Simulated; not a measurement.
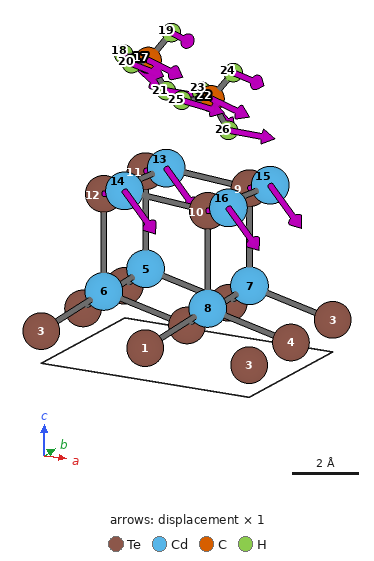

This is a constrained relaxation of a slab of composition Cd₄Te₄H₄C (cut from the F-43m phase). The starting structure is drawn; purple arrows show the displacements, at their true length.

The picture is a ball-and-stick view of the cell of the calculation, outlined in the plane, without the vacuum, seen slightly off an axis.

Case: 2 CH4 a cell, flat, over a top Cd site. The slab is the (1 1 1) face of CdTe with CH4 on it. 8 atoms are held fixed.

The calculation used an electronic-structure code, DFT PBE+D3(BJ), scalar-relativistic, plane waves, PAW. Settings: plane-wave cutoff 420 eV; k-point mesh 2 × 2 × 1; occupations gaussian; smearing width 0.05 eV; no spin polarisation; dipole correction; atoms relaxed in a fixed cell; force threshold 0.04 eV/Å; at most 100 steps.

What happened in the run?

The largest moves, 2.02 Å, are those of Cd atoms. By element the largest moves are Cd 2.02 Å, H 1.91 Å, C 1.52 Å, Te 1.33 Å. The lattice vectors keep their values. Among the contacts that change: Cd–Te 5.210 → 3.251 Å, Cd–Te 3.035 → 3.261 Å, Cd–Te 2.708 → 2.834 Å, Cd–Te 2.708 → 2.814 Å. New near contacts form, among them: Cd–Te (5.21 → 3.25 Å), Cd–Te (5.21 → 3.26 Å), Cd–Te (5.21 → 3.27 Å). Bond angles that change, for instance: Cd–Te–Cd 100.7° → 60.1°, Cd–Te–Cd 100.7° → 60.5°, Te–Cd–Te 109.5° → 133.6°. Over 39 accepted moves (41 points after the start) the energy falls by 1.536 eV per cell of the calculation. Largest force component left free by the constraints: 0.45 eV/Å at the start, 0.0047 eV/Å at the end. The line search rejected the trial step at point 6 of the run, counted from 0. 1 step only repeated the SCF at the same geometry. The forces were under the threshold at step 5 (counted from 0), but the run went on from there. The run took 12 min on 4 threads of Intel(R) Xeon(R) Platinum 8488C (Sapphire Rapids), with other jobs on the host, peak memory 5.5 GiB.
